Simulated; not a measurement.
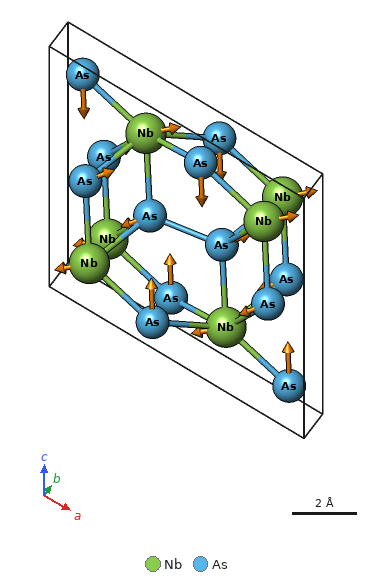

One vibrational mode of solid NbAs₂ at the zone centre. The orange arrows are the displacements of the atoms (eigenvector over the root of the mass), of arbitrary overall length and sign. The picture is a ball-and-stick view of the conventional cell (2 times the calculation's cell), seen slightly off an axis. Lengths and directions refer to the drawn axes.

Level of theory: DFT LDA, scalar-relativistic, plane waves, PAW.

Input file:
```yaml
crystal:
  lattice:
    - [4.6381222803, -1.6711884831, 0.0027956775]
    - [4.6381222803, 1.6711884831, 0.0027956775]
    - [-3.7893528847, 0.0, 6.7294526161]
  atoms:
    - { symbol: Nb, position: [0.1570135313, 0.1570135313, 0.1957095674] }
    - { symbol: Nb, position: [0.8429864687, 0.8429864687, 0.8042904326] }
    - { symbol: As, position: [0.4053218384, 0.4053218384, 0.1083364947] }
    - { symbol: As, position: [0.5946781616, 0.5946781616, 0.8916635053] }
    - { symbol: As, position: [0.8587730512, 0.8587730512, 0.4713873015] }
    - { symbol: As, position: [0.1412269488, 0.1412269488, 0.5286126985] }
basis:
  ecutwfc: 420
kpoints:
  mp_grid: { grid: [12, 12, 6] }
hamiltonian:
  xc: lda
scf:
  occupations: { method: fermi_dirac, width: 0.15 }
output:
  eigenvalues: true
phonons:
  method: dfpt
  eigenvectors: true
```

Launched with:
```bash
dft run input.yaml --threads 4 --pin off --max-ram 12288MiB --backend cpu --events-out ev --progress --plain --runs-dir out
```

The frequencies depend somewhat on the k-mesh and the smearing.

**Give the symmetry, activity and frequency of this mode.**

This is the A_g mode at 181 cm⁻¹, optical level 6 of 15, counted from below, Raman-active by symmetry. Atoms of one kind move against one another, with no net shift of any sublattice; the kinetic energy is shared as As 74 %, Nb 26 %.
